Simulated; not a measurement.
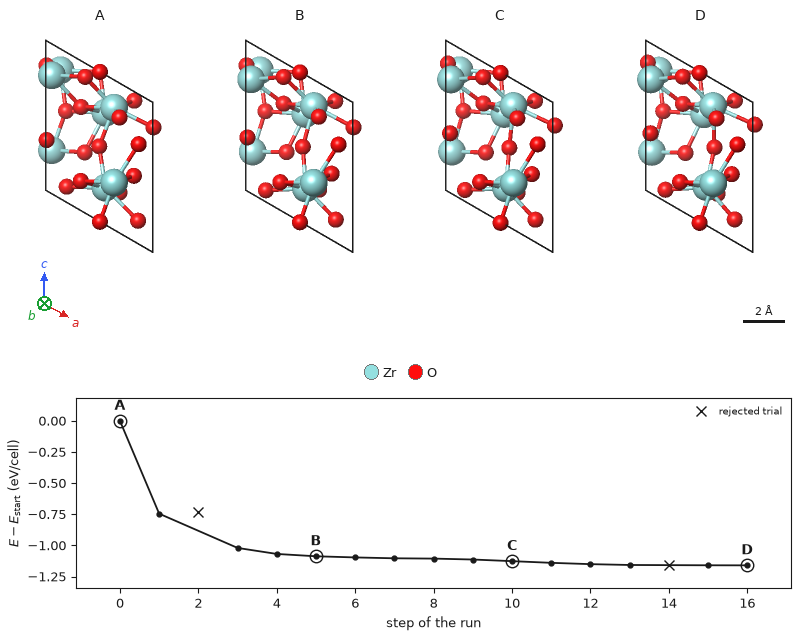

Frames of a relaxation of a defect cell of composition Zr₇O₁₆, marked on the history of the run. Style: ball-and-stick. Shown: the cell of the calculation (origin shifted), along the b axis.

The calculation used an electronic-structure code, DFT PBEsol, scalar-relativistic, plane waves, PAW. Set-up: plane-wave cutoff 420 eV; k-point mesh 2 × 2 × 2; occupations gaussian; smearing width 0.02 eV; mesh shifted by (0.5, 0.5, 0.5); collinear spin; atoms relaxed in a fixed cell; force threshold 0.03 eV/Å; at most 40 steps.

> What happens along the run?

An O atom moves most: 0.79 Å along [3 2 1]. Largest moves by element: O 0.79 Å, Zr 0.21 Å. The cell doesn't change. Near-neighbour distances that change, for instance: Zr–Zr 3.414 → 3.614 Å, O–Zr 2.269 → 2.075 Å, O–Zr 2.268 → 2.099 Å, O–Zr 2.152 → 2.310 Å. Among the angles between lasting bonds that change: Zr–O–Zr 131.3° → 139.2°, Zr–O–Zr 99.3° → 107.1°, Zr–O–Zr 105.9° → 99.4°. After 14 accepted moves (16 points after the start) the energy has fallen by 1.160 eV per cell of the calculation. Largest force component: 1.3 eV/Å at the start, 0.02 eV/Å at the end. The line search rejected the trial steps at points 2, 14 of the run, counted from 0. From step 0 to 5: an O atom moves most (0.27 Å), energy −1.087 eV per cell of the calculation. From step 5 to 10: an O atom moves most (0.38 Å), energy −39.1 meV per cell of the calculation. From step 10 to 16: an O atom moves most (0.30 Å), energy −33.7 meV per cell of the calculation.

```json
{"step": "0", "E − E(0), meV/atom": "0.00", "largest force component, eV/Å": "1.2793", "note": ""}
{"step": "1", "E − E(0), meV/atom": "-32.40", "largest force component, eV/Å": "0.9799", "note": ""}
{"step": "2", "E − E(0), meV/atom": "-31.69", "largest force component, eV/Å": "1.6589", "note": "rejected"}
{"step": "3", "E − E(0), meV/atom": "-44.35", "largest force component, eV/Å": "0.5027", "note": ""}
{"step": "4", "E − E(0), meV/atom": "-46.45", "largest force component, eV/Å": "0.2622", "note": ""}
{"step": "5", "E − E(0), meV/atom": "-47.26", "largest force component, eV/Å": "0.1028", "note": ""}
{"step": "6", "E − E(0), meV/atom": "-47.66", "largest force component, eV/Å": "0.1402", "note": ""}
{"step": "7", "E − E(0), meV/atom": "-47.97", "largest force component, eV/Å": "0.0575", "note": ""}
{"step": "8", "E − E(0), meV/atom": "-48.07", "largest force component, eV/Å": "0.1190", "note": ""}
{"step": "9", "E − E(0), meV/atom": "-48.39", "largest force component, eV/Å": "0.0753", "note": ""}
{"step": "10", "E − E(0), meV/atom": "-48.96", "largest force component, eV/Å": "0.1362", "note": ""}
{"step": "11", "E − E(0), meV/atom": "-49.55", "largest force component, eV/Å": "0.2200", "note": ""}
{"step": "12", "E − E(0), meV/atom": "-50.00", "largest force component, eV/Å": "0.1598", "note": ""}
{"step": "13", "E − E(0), meV/atom": "-50.30", "largest force component, eV/Å": "0.0702", "note": ""}
{"step": "14", "E − E(0), meV/atom": "-50.27", "largest force component, eV/Å": "0.1247", "note": "rejected"}
{"step": "15", "E − E(0), meV/atom": "-50.40", "largest force component, eV/Å": "0.0379", "note": ""}
{"step": "16", "E − E(0), meV/atom": "-50.43", "largest force component, eV/Å": "0.0205", "note": ""}
```

Limits of the set-up: the k-point mesh may be coarse for a cell with partly filled bands; the periodic images lie only 6.7 Å apart, so the values are limited by the cell's size.

Run time: the PBEsol relaxation behind this (23 atoms in its input) took 2.7 min on 8 threads of Arm Neoverse V1, with a peak memory of 1.4 GiB. Command: `dft run input.yaml --threads 8 --pin off --max-ram 16384MiB --backend cpu --events-out ev --progress --plain --runs-dir out`. The host was shared, so the time is rough. The program was a development build.
